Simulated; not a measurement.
Single-point calculation of Si4C4O (part 1 of 3)

System: Si4C4O (slab, 9 atoms in the cell).
Method: DFT PBEsol, scalar-relativistic, plane waves, PAW, PAW set soft_1, spin-polarised.

The structure derives from an entry of the Crystallography Open Database. Figures and captions count atoms from 1; the log counts them from 0 in places.

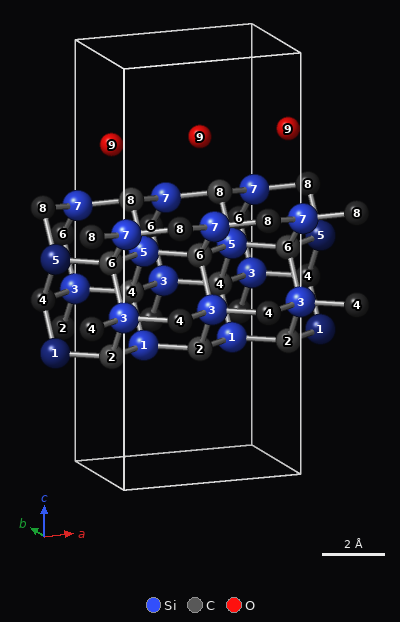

Figure 1. The input geometry (ball-and-stick view of the 2 × 1 repeat of the cell, with the vacuum cut short, seen slightly off an axis; neighbours outside the cell are drawn fainter; atoms are numbered from 1 in the order of the input). An atom can appear more than once, as a periodic image.

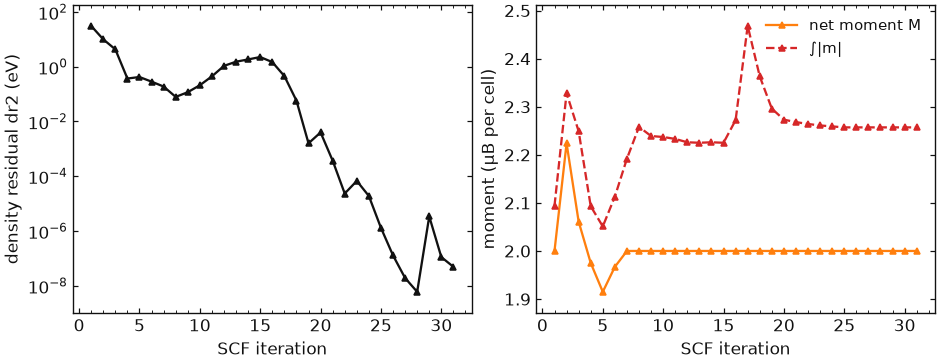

Figure 2. Convergence of the self-consistent field: density residual dr2 and magnetic moment against the SCF iteration. The residual falls unevenly and jumps up by a factor of two or more 5 times on the way down. The net moment starts and ends at 2.0 μB per cell.

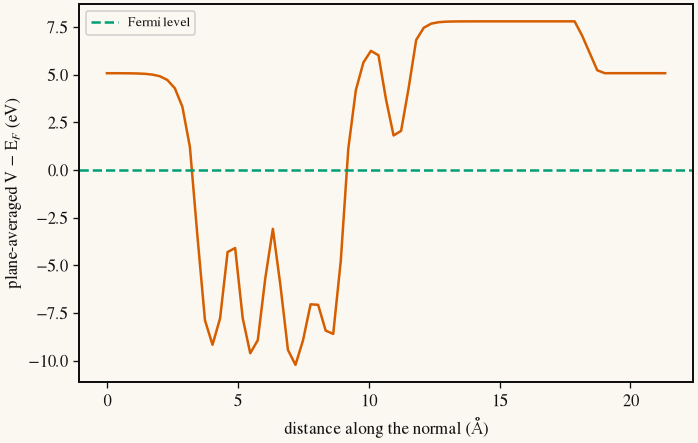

Figure 3. Plane average of the electrostatic potential energy of an electron across the cell, from the Fermi level. The vacuum level lies 7.80 eV above the Fermi level on the upper side and 5.08 eV on the lower.

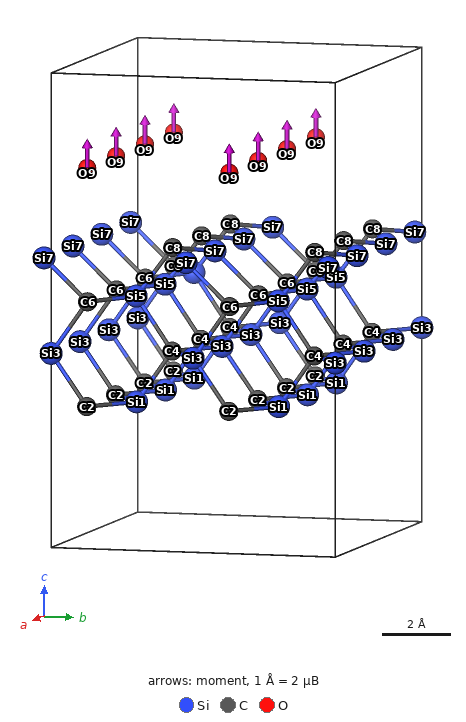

Figure 4. Magnetic moments of the sites as pink arrows (ball-and-stick view of the 3 × 2 repeat of the cell, with the vacuum cut short, seen slightly off an axis; atoms are numbered from 1 in the order of the input); small moments hardly show. The run is collinear, so the axis drawn is arbitrary. Site moments: O9 (1.75 μB); C2 (0.10 μB); C8 (0.06 μB). They are counted near the atoms and needn't add up to the moment of the cell.

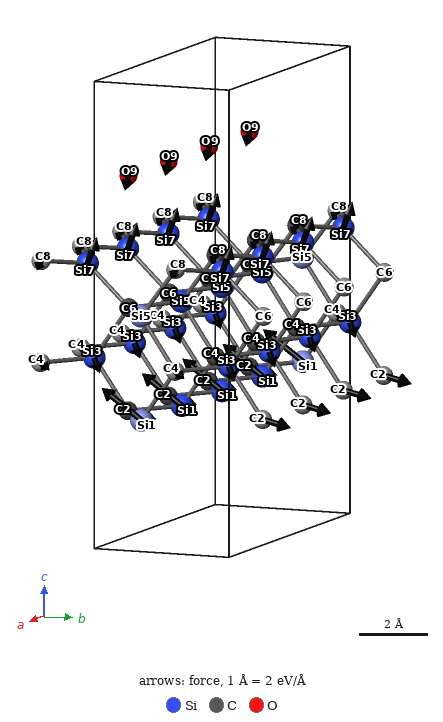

Figure 5. Forces on the atoms as black arrows (ball-and-stick view of the 3 × 1 repeat of the cell, with the vacuum cut short, seen slightly off an axis; neighbours outside the cell are drawn fainter; atoms are numbered from 1 in the order of the input). The largest act on Si1 (3.15 eV/Å); C2 (1.88 eV/Å); Si7 (1.73 eV/Å); Si3 (1.00 eV/Å). The geometry is not a stationary point of this energy.

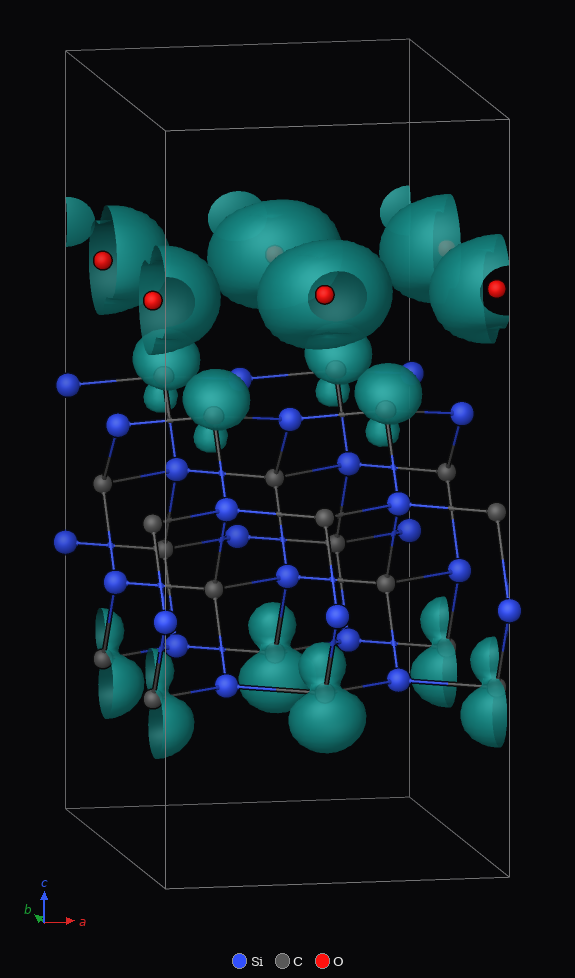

Figure 6. Isosurfaces of the magnetisation density (up minus down) at +0.03 (teal) and −0.03 e/Å³ (pink), seen slightly off an axis. Sticks mark near contacts. The spin density sits on O: +1.8 μB in one cell of 9 atoms: a single local moment. The cell of the calculation (9 atoms) carries 2.0 μB net. Only one sign reaches the isovalue. The fields are those of the smooth PAW valence density.

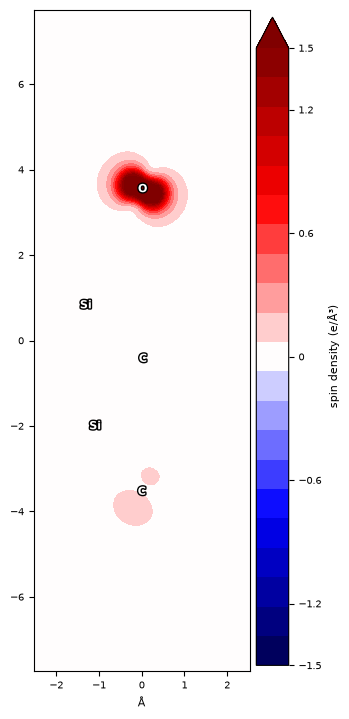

Figure 7. Magnetisation density (up minus down) on the (100) plane of the calculation cell, a cut from vacuum to vacuum. Atoms in the plane: C, Si and O. The spin density sits on O: +1.8 μB in one cell of 9 atoms: a single local moment. The cell of the calculation (9 atoms) carries 2.0 μB net.

The input and output of the run follow.

Input:
```yaml
crystal:
  lattice:
    - [3.0807229203, 0.0, 0.0]
    - [0.0, 4.3568001358, 0.0]
    - [0.0, 0.0, 21.6129611032]
  atoms:
    - { symbol: Si, position: [0.5, 0.5, 0.1850741313] }
    - { symbol: C, position: [0.0, 0.25, 0.1850741313] }
    - { symbol: Si, position: [0.0, 0.0, 0.256344396] }
    - { symbol: C, position: [0.5, 0.75, 0.256344396] }
    - { symbol: Si, position: [0.5, 0.4972553397, 0.3302767223] }
    - { symbol: C, position: [0.0, 0.255800227, 0.3289895861] }
    - { symbol: Si, position: [0.0, 0.9499297163, 0.3872476917] }
    - { symbol: C, position: [0.5, 0.7538498506, 0.3985090734] }
    - { symbol: O, position: [1.0, 1.2538498506, 0.5127923495], spin: 2.0 }
basis:
  ecutwfc: 420
kpoints:
  mp_grid: { grid: [9, 6, 1] }
hamiltonian:
  xc: pbesol
  pseudopotentials: { kind: paw, paw: { folder: soft_1 } }
scf:
  occupations: { method: gaussian, width: 0.05 }
output:
  forces: true
  eigenvalues: true
  populations: true
  write_density: true
  write_potential: true
  elf: true
  volumetric_format: npy
magnetization:
  spin_polarized: true
efield:
  axis: 3
  dipole_correction: true
  ramp_width: 0.04
```

Command:
```bash
dft run input.yaml --threads 1 --pin off --max-ram 3072MiB --backend cpu --events-out ev --progress --plain --runs-dir out
```

Output:
```
Warning: [file] the record states the generating functional pbe (its physics header spells it `PBE`), which answers neither for hamiltonian.xc's functional nor for the pbesol family's — results may be inconsistent (PPs are generated against a specific XC)
Warning: [file] the record states the generating functional pbe (its physics header spells it `PBE`), which answers neither for hamiltonian.xc's functional nor for the pbesol family's — results may be inconsistent (PPs are generated against a specific XC)
Warning: [file] the record states the generating functional pbe (its physics header spells it `PBE`), which answers neither for hamiltonian.xc's functional nor for the pbesol family's — results may be inconsistent (PPs are generated against a specific XC)
Engine: dft, aarch64-unknown-linux-gnu
Pseudopotentials: kind: paw
Pseudopotential: Si, paw, valence charge 4, recommended cutoff 420 eV (normal), [file]
Pseudopotential: C, paw, valence charge 4, recommended cutoff 420 eV (normal), [file]
Pseudopotential: O, paw, valence charge 6, recommended cutoff 420 eV (normal), [file]
Functional definition: PBEsol
  exchange = pbesol_x
  correlation = pbesol_c
Crystal: 9 atoms, lattice volume = 290.091 Å³
Basis set: ecut = 420 eV, 5665 PW (Γ), exchange–correlation on 48×60×300 points (8 copies of the dense FFT grid, shifted against one another)
Bands: 29, of which v1, the nominal top of the filled ones, is band 19 counted from 1 (18 counted from 0)
Symmetry: 2 space group operations
k-points: 20 of 54 (time reversal used)
Non-local potential: Si, projectors of the file, l = 0: 2, l = 1: 2, l = 2: 1
Non-local potential: C, projectors of the file, l = 0: 2, l = 1: 2, l = 2: 1
Non-local potential: O, projectors of the file, l = 0: 2, l = 1: 2, l = 2: 1
PAW form: soft (Blöchl's): semilocal exchange-correlation on the pseudo side does not see the compensation charge
PAW frozen core: Si, regenerated for the run's functional, and the local potential with it (the file was generated under x = pbe(κ = 0.804, μ = 0.2195149727645171), c = pbe(β = 0.06672455060314922))
PAW frozen core: C, regenerated for the run's functional, and the local potential with it (the file was generated under x = pbe(κ = 0.804, μ = 0.2195149727645171), c = pbe(β = 0.06672455060314922))
PAW frozen core: O, regenerated for the run's functional, and the local potential with it (the file was generated under x = pbe(κ = 0.804, μ = 0.2195149727645171), c = pbe(β = 0.06672455060314922))
PAW one-centre angular grid: Si, 110 points (default); XC on 64 Gauss nodes
PAW one-centre angular grid: C, 110 points (default); XC on 64 Gauss nodes
PAW one-centre angular grid: O, 110 points (default); XC on 64 Gauss nodes
Starting moments: Σ|m| = 2 μB on 1 of 9 sites
Initial wavefunctions: pseudopotential atomic-orbital guess
Functional: x = pbesol(κ = 0.804, μ = 0.12345679012345678), c = pbesol(β = 0.046)
```

The PBEsol single point behind this (9 atoms in its input) needed 2.9 min on one thread of Arm Neoverse N1, with a peak memory of 0.6 GiB. The host was shared, and the program was a development build.
